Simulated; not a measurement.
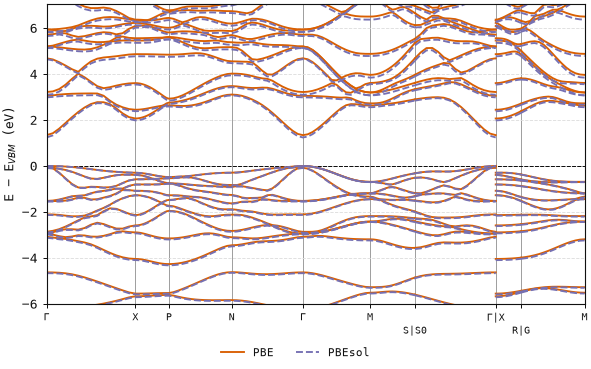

Band structures of CdGa₂Se₄, space group I-4, 7 atoms in the cell, by two methods on the same cell. Each is counted from its own valence-band top.

> What changes from one method to the other?

PBE gives a gap of 1.34 eV along the path and PBEsol gives a gap of 1.24 eV along the path. Over the top 3 filled bands the two differ by 0.01 eV on average.

Settings. PBE: DFT PBE, scalar-relativistic, plane waves, PAW, no spin polarisation, 8×8×8 k mesh, 420 eV cutoff, Gaussian smearing of 0.02 eV. PBEsol: DFT PBEsol, scalar-relativistic, plane waves, PAW, no spin polarisation, 8×8×8 k mesh, 420 eV cutoff, Gaussian smearing of 0.02 eV.

Of two timed runs behind this (inputs of 7 atoms), the shorter took 5.9 min of wall time and the longer 6.1 min, on 2 threads of Arm Neoverse V1. The hosts were shared with other jobs. The program was a development build.
